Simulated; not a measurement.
# Calculations on EuCd₂P₂

**1. Relaxation**

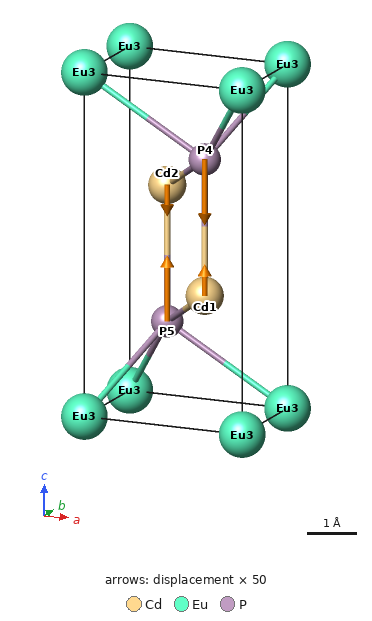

This is a relaxation of solid EuCd₂P₂ (built on the EuCd2P2-type type). The starting structure is drawn; orange arrows show the displacements (the part carried along by the change of the cell is left out), 50 times their true length.

The picture is a ball-and-stick view of the cell of the calculation, seen slightly off an axis.

Theory: DFT r2SCAN, scalar-relativistic, plane waves, PAW. Settings: plane-wave cutoff 500 eV; k-point mesh 8 × 8 × 4; occupations gaussian; smearing width 0.05 eV; collinear spin; cell relaxed at fixed volume; force threshold 0.02 eV/Å; at most 40 steps.

**Which element moves most?**

Phosphorus: up to 0.027 Å, against 0.013 Å for cadmium.

**Describe the change and its energy.**

The largest moves relative to the cell, 0.027 Å, are those of P4 and P5. P5 goes along +c. Largest moves by element: P 0.027 Å, Cd 0.013 Å. Eu stays in place. The drawn cell changes at constant volume: a = b 4.361 → 4.348 Å (−0.3 %), c 7.093 → 7.133 Å (+0.6 %). Near-neighbour distances that change, for instance: Cd1–P4 2.811 → 2.787 Å, Eu3–P4 3.053 → 3.068 Å, Cd1–P5 2.651 → 2.641 Å. The space group stays P-3m1 (No. 164). After 2 accepted moves (3 points after the start) the energy has fallen by 1.4 meV per atom. Largest force component: 0.19 eV/Å at the start, 0.0093 eV/Å at the end. The pressure goes from −0.77 to −0.53 GPa. At 1 point the geometry stayed and the basis and grid were re-selected for the new cell (energy shift of less than 0.05 meV per atom at most each time). The run took 89 s on 4 threads of Arm Neoverse V1 (shared host), peak memory 0.97 GiB.

Limits of the set-up: 4f states are treated without a Hubbard U.

**2. Relaxation**

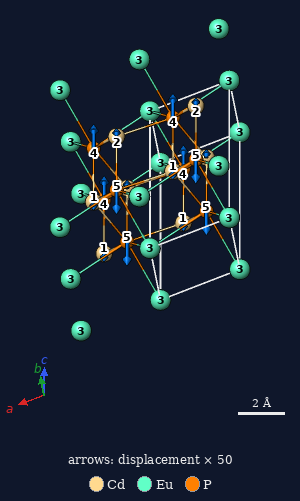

A relaxation of a crystal of EuCd$_{2}$P$_{2}$ (built on the EuCd2P2-type type) (coarse preliminary run). The starting structure is drawn; blue arrows show the displacements (the part carried along by the change of the cell is left out), magnified 50 times.

The picture is a ball-and-stick view of the cell of the calculation, repeated 2 × 2 × 1 with one cell outlined, seen from a free direction.

Computed with DFT PBE, scalar-relativistic, plane waves, PAW. (plane-wave cutoff 420 eV; k-point mesh 6 × 6 × 4; occupations gaussian; smearing width 0.05 eV; collinear spin; cell and atoms relaxed; force threshold 0.03 eV/Å; at most 60 steps)

Which element moves most?

Phosphorus: up to 0.026 Å, against 0.009 Å for cadmium.

What did the optimiser do to the structure, and how much energy did it gain?

The largest moves relative to the cell, 0.026 Å, are those of P4 and P5. P5 goes along −c. By element the largest moves are P 0.026 Å, Cd 0.009 Å. Eu stays in place. The volume changes by +0.4 %, with a = b 4.340 → 4.361 Å (+0.5 %), c 7.133 → 7.093 Å (−0.6 %). Near-neighbour distances that change, for instance: Cd1–P4 2.792 → 2.811 Å, Cd1–P5 2.635 → 2.651 Å, Eu3–P4 3.063 → 3.053 Å. The space group stays P-3m1 (No. 164). Over 2 accepted moves (3 points after the start) the energy falls by 1.3 meV per atom. Largest force component: 0.16 eV/Å at the start, 0.019 eV/Å at the end. Pressure: 0.49 GPa at the start and 0.02 GPa at the end. At 1 point the geometry stayed and the basis and grid were re-selected for the new cell (energy shift of less than 0.05 meV per atom at most each time).

Limits of the set-up: 4f states are treated without a Hubbard U.

**3. A change**

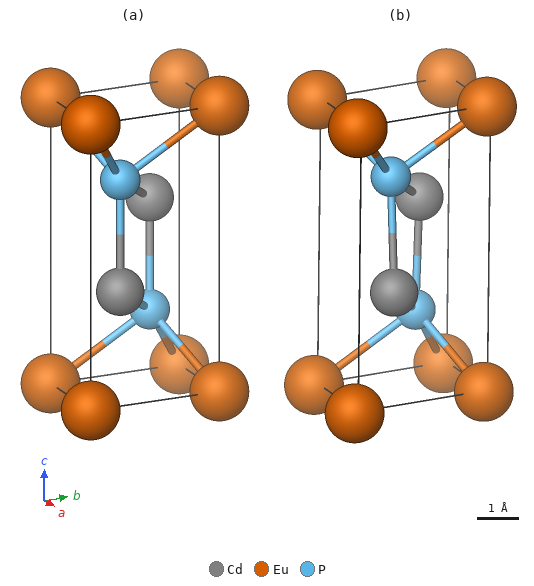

Left: a crystal of EuCd$_{2}$P$_{2}$ (built on the EuCd2P2-type type). Right: the same structure after one change, at the same scale. The picture is a ball-and-stick view of the cell of the calculation, seen slightly off an axis.

Theory: DFT r2SCAN, scalar-relativistic, plane waves, PAW. Set-up: plane-wave cutoff 500 eV; k-point mesh 8 × 8 × 4; occupations gaussian; smearing width 0.05 eV; collinear spin.

Q: What was changed?

A: The cell is strained by +1.5 % along [0 2 1], +0.8 % along [2 1 0], −1.5 % roughly along [0 1 −1] (volume +0.8 %) and atoms are displaced by up to 0.16 Å (root mean square over those that move 0.12 Å) relative to the cell: Eu 0.10 Å roughly along [−1 −3 −1]. No relaxation follows.

Q: How do the computed properties respond?

A: Some distances before and after: Cd–P 2.633 → 2.426 to 2.831 Å, Eu–P 3.058 → 2.922 to 3.135 Å, Cd–P 2.783 → 2.834 to 2.857 Å. The space group (tolerance 0.01 Å) goes from P-3m1 (No. 164) to P1 (No. 1). Energy change: +62.9 meV per atom. The pressure goes from 0.0 to 0.3 GPa. The principal stresses (compression positive) are 1.8 GPa along [3 −1 1], 1.4 GPa along [2 2 −1], −2.2 GPa along [1 2 1]. The largest forces, 1.4 eV/Å, act on Cd and P. The forces mostly point back along the displacements (cosine −0.93). The absolute magnetisation per cell goes from 7.16 to 7.15 μB (net moment 7.00 and 7.00 μB).

Limits of the set-up: 4f states are treated without a Hubbard U.
